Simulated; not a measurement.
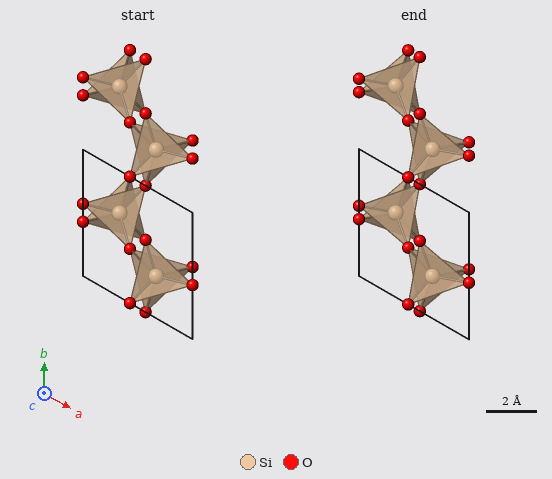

The structure of crystalline SiO2 (set up in P6_322) before (left) and after (right) a relaxation, at one scale.

A polyhedral model of the cell of the calculation, repeated 1 × 2 × 1 with one cell outlined, seen along the c axis.

Case: volume × 1.06, shape and atoms relaxed.

Theory: DFT r2SCAN, scalar-relativistic, plane waves, PAW. Settings: plane-wave cutoff 500 eV; k-point mesh 6 × 6 × 4; occupations gaussian; smearing width 0.02 eV; no spin polarisation; cell relaxed at fixed volume; force threshold 0.01 eV/Å; at most 30 steps.

Q: What changed between the two?

A: The largest moves relative to the cell, 0.097 Å, are those of O atoms. By element the largest moves are O 0.097 Å, Si 0.001 Å. The drawn cell changes at constant volume: a = b 5.158 → 5.180 Å (+0.4 %), c 8.656 → 8.583 Å (−0.8 %). Some distances before and after: O–Si 1.627 → 1.612 Å. Bond angles that change, for instance: Si–O–Si 153.8° → 160.5°. The space group stays P6_322 (No. 182). The energy falls by 5.4 meV per atom in 3 accepted moves (5 points after the start). Largest force component: 0.24 eV/Å at the start, 0.0059 eV/Å at the end. The pressure goes from −5.28 to −1.88 GPa. The line search rejected the trial step at point 2 of the run, counted from 0. The SCF was repeated once at an unchanged geometry on a basis and grid sized afresh for the cell, which shifted the energy by less than 0.05 meV per atom at most.

Time and hardware: the r2SCAN fixed-volume relaxation behind this (12 atoms in its input) needed 2 min (wall time) on 2 threads of Arm Neoverse V1, with a peak memory of 0.85 GiB. Launch command: `dft run input.yaml --threads 2 --pin off --max-ram 5120MiB --backend cpu --events-out ev --progress --plain --runs-dir out`. The host was shared, so the time is rough. The program was a development build.
